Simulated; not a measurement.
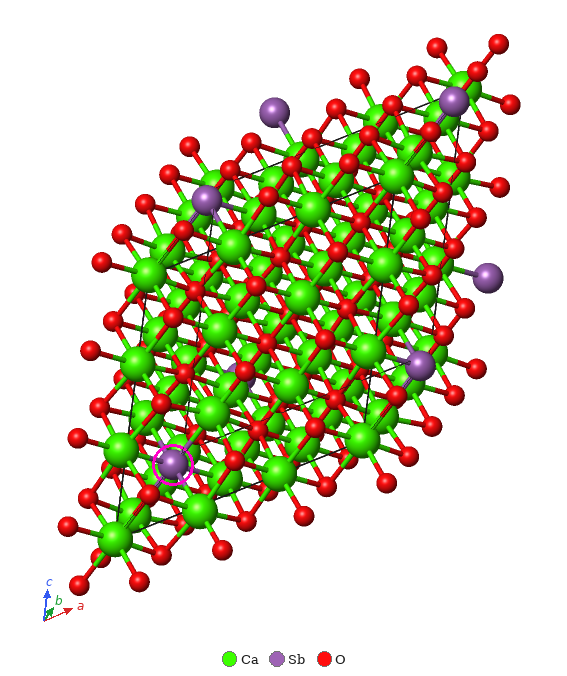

View slightly off an axis, drawn as a ball-and-stick model. The parallelepiped is the simulation cell. Bonds that leave the box are completed with the atoms at their other ends.

Size of the cell: a = 10.21 Å, b = 10.21 Å, c = 10.21 Å, α = 60.00°, β = 60.00°, γ = 60.00°.

Pairs joined by sticks: Ca–O up to 2.93 Å, Ca–Sb up to 4.09 Å (cut-off distances).

The composition is Ca27SbO26.

Which of the Bravais lattices applies?

Answer. Face-centred cubic.

Identify the circled atom and its coordination.

Answer. It is the only antimony atom in the cell, bonded to six Ca in an octahedral arrangement at about 2.7 Å.

List the coordination numbers by element.

Answer. Coordination numbers from the bonds drawn: Ca 6, Sb 6 and O 6.

Its origin is a measured structure from the Crystallography Open Database, repeated into a supercell with a point defect put in. The atoms were relaxed in a fixed cell with DFT, PBE, plane-wave PAW, scalar-relativistic.

At this level of theory the cell isn't at rest (compressed, at 5 GPa), so its distances can differ from those at equilibrium, the more so the softer the solid.

Time and hardware: the run behind this (54 atoms in its input) took 3.1 min of wall time on one thread of Arm Neoverse V2, with a peak memory of 1.7 GiB. Command: `dft run input.yaml --threads 1 --pin off --max-ram 3072MiB --backend cpu --events-out ev --progress --plain --runs-dir out`. The host was shared with other jobs. The program was a development build.
